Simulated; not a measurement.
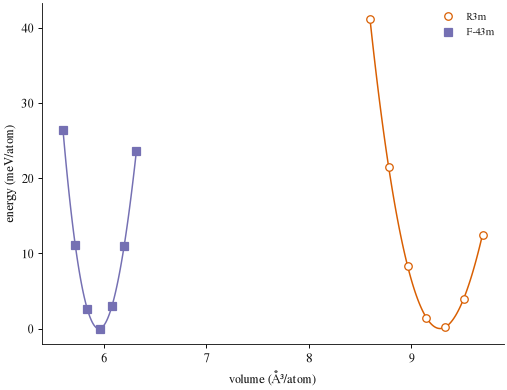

Plotted: energy against volume, with one curve for each structure, for BN. Each energy curve has its own zero, so the curves don't rank the structures.

How it was computed, with an electronic-structure code: all-electron LAPW DFT, no spin polarisation; energies at scaled volumes of the given cell, shape and fractions fixed, counted from the fit's minimum, third-order Birch-Murnaghan fit. Level: PBE.

occupations Fermi–Dirac; smearing width 0.05 eV; potentials all electron LAPW, scalar relativistic.

Settings that differ: R3m: k mesh 12×12×12; F-43m: k mesh 13×13×13.

Tabulate the plotted points.

R3m:
```json
{"volume (Å³/atom)": "8.5960", "energy (meV/atom)": "41.20"}
{"volume (Å³/atom)": "8.7789", "energy (meV/atom)": "21.43"}
{"volume (Å³/atom)": "8.9618", "energy (meV/atom)": "8.38"}
{"volume (Å³/atom)": "9.1447", "energy (meV/atom)": "1.48"}
{"volume (Å³/atom)": "9.3276", "energy (meV/atom)": "0.17"}
{"volume (Å³/atom)": "9.5104", "energy (meV/atom)": "3.99"}
{"volume (Å³/atom)": "9.6933", "energy (meV/atom)": "12.48"}
```

F-43m:
```json
{"volume (Å³/atom)": "5.6017", "energy (meV/atom)": "26.40"}
{"volume (Å³/atom)": "5.7209", "energy (meV/atom)": "11.14"}
{"volume (Å³/atom)": "5.8401", "energy (meV/atom)": "2.55"}
{"volume (Å³/atom)": "5.9593", "energy (meV/atom)": "0.01"}
{"volume (Å³/atom)": "6.0785", "energy (meV/atom)": "2.99"}
{"volume (Å³/atom)": "6.1977", "energy (meV/atom)": "10.99"}
{"volume (Å³/atom)": "6.3168", "energy (meV/atom)": "23.56"}
```

Caveats: the atomic fractions, and in a volume scan the shape, are frozen while scaling, which makes layered, chain and framework solids too stiff.

Timing: of two timed runs behind this (PBE equation of state; inputs of 2 atoms), the shorter took 81 s of wall time and the longer 7 min, on one thread of AMD EPYC 7R43 (Zen 3). The hosts were shared, and the program was a development build.
